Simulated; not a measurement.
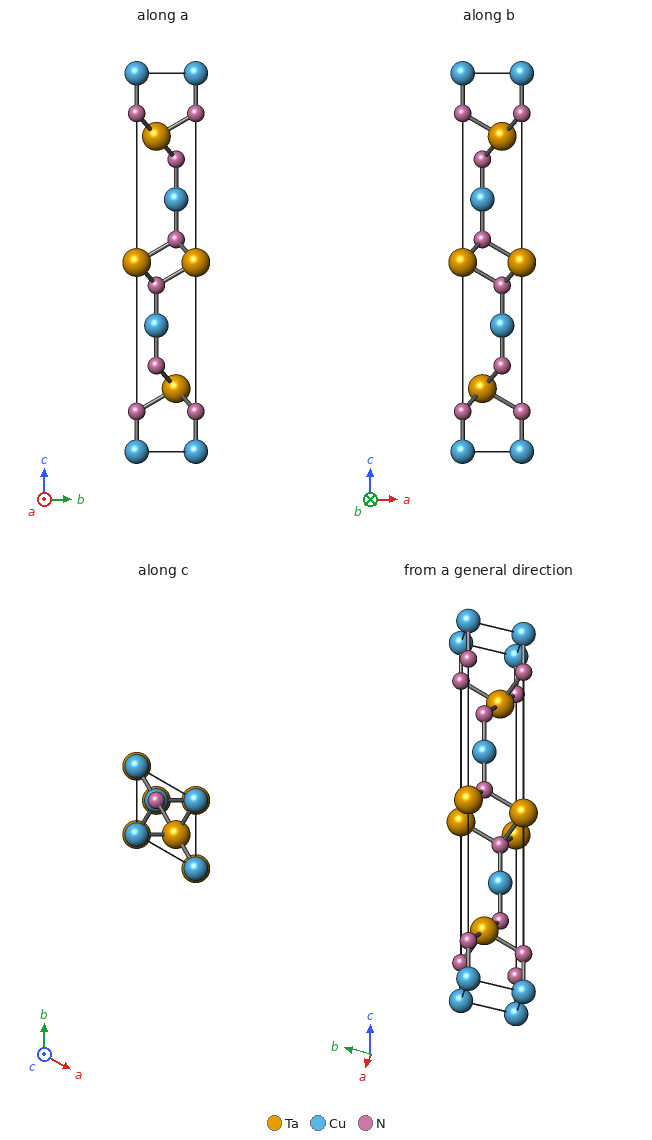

A ball-and-stick rendering, viewed along the a axis, along the b axis, along the c axis and from a general direction. The lines enclose the conventional unit cell; boundary atoms appear with their images.

The cell measures a = 3.14 Å, b = 3.14 Å, c = 17.39 Å, α = 90.00°, β = 90.00°, γ = 120.00°.

### Count the atoms and give the formula.

TaCuN2. The cell holds 3 Ta, 3 Cu, 6 N, counting shared atoms by their share.

### Which space group does it belong to?

R-3m (No. 166), with Ta on 3b, Cu on 3a and N on 6c.

### Give the prototype.

Delafossite (3R) type.

The initial geometry was a measured structure from the Crystallography Open Database. Earlier steps of the study, as a rule a relaxation of our own, may have changed the cell and positions, so they can lie some per cent off the listed ones. It was run through an electronic-structure code as a DFT input.

Time and hardware: the r2SCAN single point behind this (12 atoms in its input) took 70 s of wall time on one thread of Arm Neoverse V1, with a peak memory of 0.9 GiB. The host was shared with other jobs. The program was a development build.
